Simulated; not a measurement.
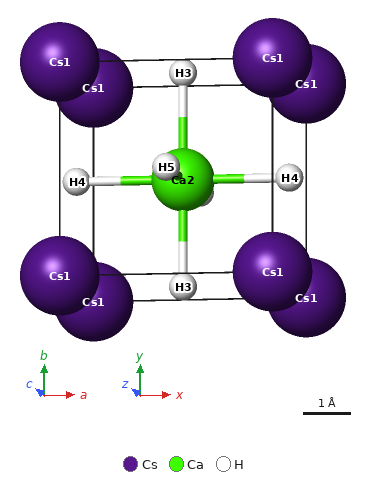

Crystalline CsCaH$_{3}$ (Pm-3m): the cell is strained along x alone, with the atoms kept at their fractional coordinates. x, y and z are the Cartesian axes of the input. The picture shows the reference cell. The picture is a ball-and-stick view of the cell of the calculation, seen along the c axis, with a slight tilt.

All numbers below come from an electronic-structure code, DFT LDA, scalar-relativistic, plane waves, PAW. (plane-wave cutoff 420 eV; k-point mesh 6 × 6 × 6; occupations gaussian; smearing width 0.05 eV; no spin polarisation). Energies (free energies at the smearing named) are counted from the cell as listed in its source, which wasn't relaxed.

```xyz
5
Lattice="4.6212 0.0000 0.0000 0.0000 4.6212 0.0000 0.0000 0.0000 4.6212" Properties=species:S:1:pos:R:3 pbc="T T T"
Cs    0.0000    0.0000    0.0000
Ca    2.3106    2.3106    2.3106
H     2.3106    0.0000    2.3106
H     0.0000    2.3106    2.3106
H     2.3106    2.3106    0.0000
```

> Predict the energy profile (the strain: −0.0600, −0.0450, −0.0300, −0.0150, 0.0000, 0.0150, 0.0300, 0.0450, 0.0525, 0.0600).

```
 strain  energy change (meV/atom)
−0.0600                      −6.0
−0.0450                      −6.9
−0.0300                      −6.1
−0.0150                      −3.7
 0.0000                       0.0
 0.0150                       4.9
 0.0300                      10.9
 0.0450                      17.8
 0.0525                      21.6
 0.0600                      25.5
```

Of the computed points the lowest is at the strain −0.045, −6.9 meV/atom. The end points stand at −6.0 meV/atom (−0.06) and 25.5 meV/atom (0.06). The unrelaxed reference is under a pressure of −2.4 GPa, which tilts the curve. The distortion takes the space group from Pm-3m to P4/mmm. At the strain −0.06 the cell of the drawing goes a 4.621 → 4.344 Å.

The computed profile:

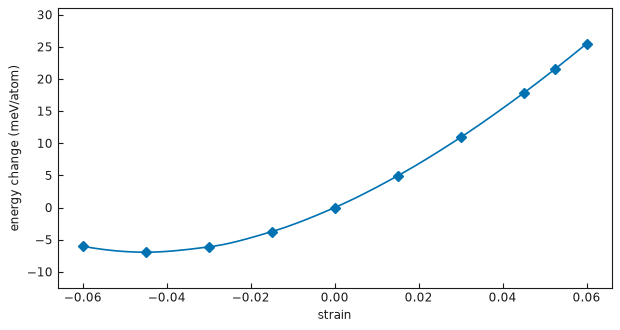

Run times: 10 of the runs behind this (LDA single point; inputs of 5 atoms) took 1.9 to 3.6 s of wall time each (median 3.3 s), on one thread (processor not recorded). The program was a development build.
